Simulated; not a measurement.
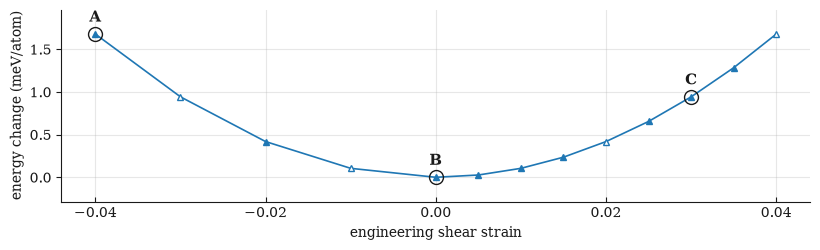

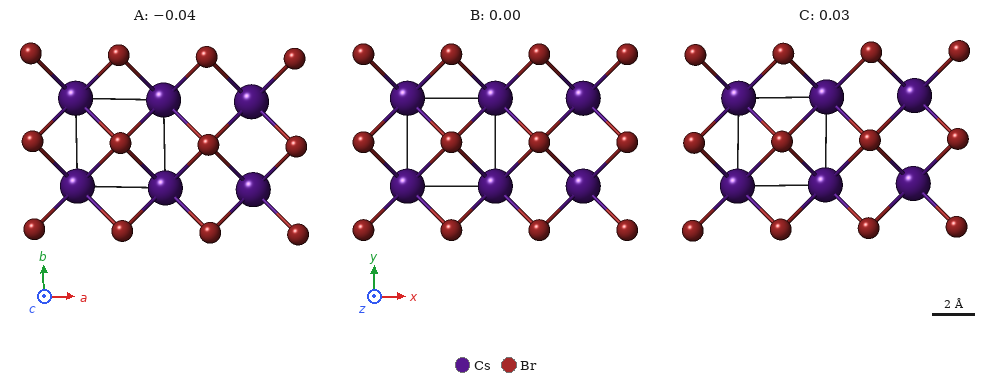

Solid CsBr (Pm-3m): the cell is strained in shear in the xy plane, with the atoms kept at their fractional coordinates. x, y and z are the Cartesian axes of the input. The lettered frames are marked on the plot. Hollow markers are points alike by symmetry, not computed again. The picture is a ball-and-stick view of the cell of the calculation, repeated 2 × 1 × 1 with one cell outlined, seen along the c axis.

Theory: DFT PBE, scalar-relativistic, plane waves, PAW. Settings: plane-wave cutoff 420 eV; k-point mesh 6 × 6 × 6; occupations gaussian; smearing width 0.05 eV; no spin polarisation. Energies (free energies at the smearing named) are counted from the cell as listed in its source, which wasn't relaxed.

Read off the main features of the energy profile.

Answer. Of the computed points the lowest is at the strain 0.00, 0.00 meV/atom. At the ends of the scan the energy is 1.68 meV/atom (−0.04) and 1.68 meV/atom (0.04). The unrelaxed reference is under a pressure of 1.1 GPa. The distortion takes the space group from Pm-3m to Cmmm. At the strain −0.04 the cell of the drawing goes a 4.286 → 4.287 Å, b 4.286 → 4.287 Å, γ 90.0° → 92.3°.

Cost: 9 of the runs behind this (PBE single point; inputs of 2 atoms) needed 2 to 3.6 s of wall time each (median 3.5 s), on one thread of Arm Neoverse V1 (where recorded). Launch command of the longest: `dft run input.yaml --threads 1 --pin off --max-ram 1228MiB --backend cpu --events-out ev --progress --plain --runs-dir out`. Some hosts were shared, and the program was a development build.
